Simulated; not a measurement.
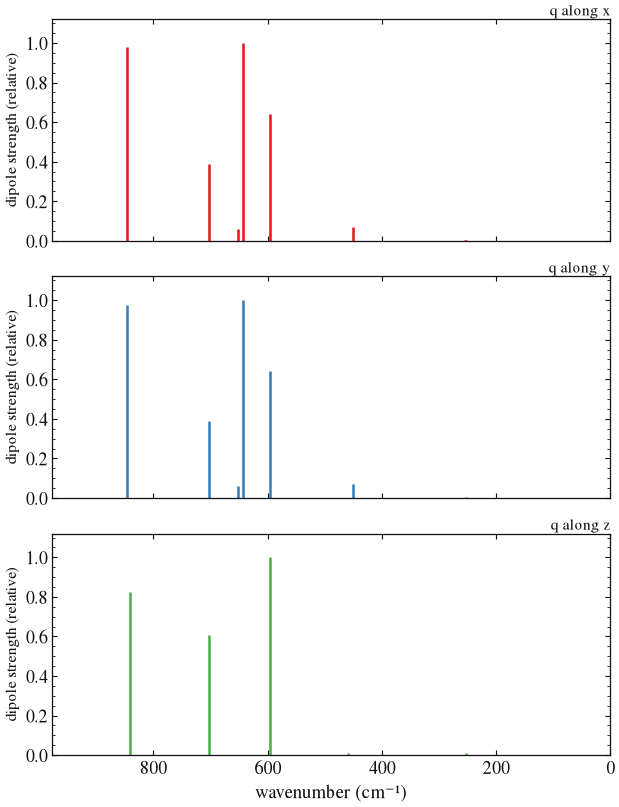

Caption: Polar optical modes, transverse and longitudinal, for each direction of approach to the zone centre for AlGaN₂, space group P-4m2 (No. 115). Each panel is scaled to its strongest line.

Along x the polar lines lie at 450.9, 595.0, 643.0, 651.4, 702.9, 845.2 cm⁻¹; along y the polar lines lie at 450.9, 595.0, 643.0, 651.4, 702.9, 845.2 cm⁻¹; along z the polar lines lie at 595.0, 702.9, 840.4 cm⁻¹ (lines above 2 % of the strongest).

How it was computed, with an electronic-structure code: optical phonons of an insulator on the approach to the zone centre along x, y and z with the field of polar modes, imaginary frequencies are negative; plane waves with PAW datasets. Level: PBE, no spin polarisation.

| setting | value |
| --- | --- |
| wave cutoff | 420 eV |
| k mesh | 8×8×6 |
| occupations | fixed |
| pressure | 11 GPa |

The given structure:
```xyz
4
Lattice="3.1132 0.0000 0.0000 0.0000 3.1132 0.0000 0.0000 0.0000 4.3804" Properties=species:S:1:pos:R:3 pbc="T T T"
Al    1.5566    1.5566    2.1902
Ga    0.0000    0.0000    0.0000
N     1.5566    0.0000    3.2337
N     0.0000    1.5566    1.1466
```

Keep in mind: response not fully shown to be converged on the k mesh.

Time and hardware: the PBE phonon run behind this took 2.1 min (wall time) on one thread of Intel Xeon Platinum 8375C (Ice Lake), with a peak memory of 0.94 GiB. Command: `dft run input.yaml --threads 1 --pin off --max-ram 3072MiB --backend cpu --events-out ev --progress --plain --runs-dir out`. The host was shared with other jobs. The program was a development build.
